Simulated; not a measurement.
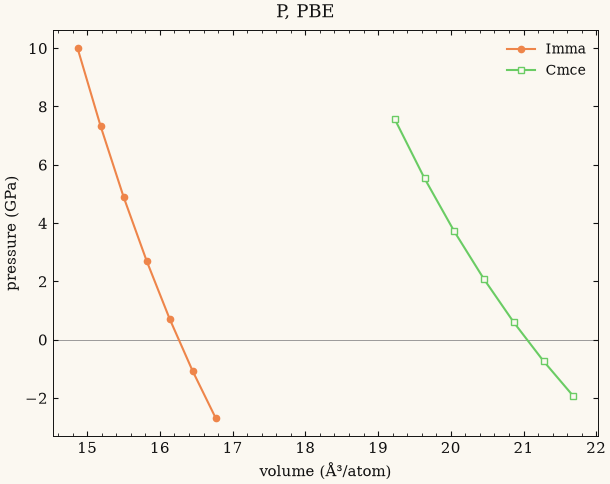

Plotted: pressure against volume, with one curve for each structure, for P.

How it was computed, with an electronic-structure code: plane-wave DFT, no spin polarisation; energies at scaled volumes of the given cell, shape and fractions fixed, counted from the fit's minimum, third-order Birch-Murnaghan fit. Level: PBE.

occupations Fermi–Dirac; smearing width 0.05 eV.

Settings that differ: Imma: density cutoff 1680 eV, wave cutoff 420 eV, k mesh 11×11×11, potentials built-in PAW; Cmce: density cutoff 2390 eV, wave cutoff 599 eV, k mesh 8×8×6, potentials PseudoDojo stringent.

Give the values behind the plot as a table.

Imma:
| volume (Å³/atom) | pressure (GPa) |
| --- | --- |
| 14.87 | 9.99 |
| 15.18 | 7.32 |
| 15.50 | 4.89 |
| 15.82 | 2.70 |
| 16.13 | 0.71 |
| 16.45 | −1.08 |
| 16.77 | −2.69 |

Cmce:
| volume (Å³/atom) | pressure (GPa) |
| --- | --- |
| 19.23 | 7.56 |
| 19.64 | 5.53 |
| 20.05 | 3.71 |
| 20.46 | 2.07 |
| 20.87 | 0.59 |
| 21.28 | −0.74 |
| 21.69 | −1.94 |

Limits of the calculation: the atomic fractions, and in a volume scan the shape, are frozen while scaling, which makes layered, chain and framework solids too stiff.

Run times: of two timed runs behind this (PBE equation of state; inputs of 2 to 4 atoms), the shorter took 13 s of wall time and the longer 1.8 min, on 2 threads of AMD EPYC 7R43 (Zen 3) or Intel Xeon at 2.5 GHz (Skylake/Cascade Lake). The hosts were shared, so the times are rough. The program was a development build.
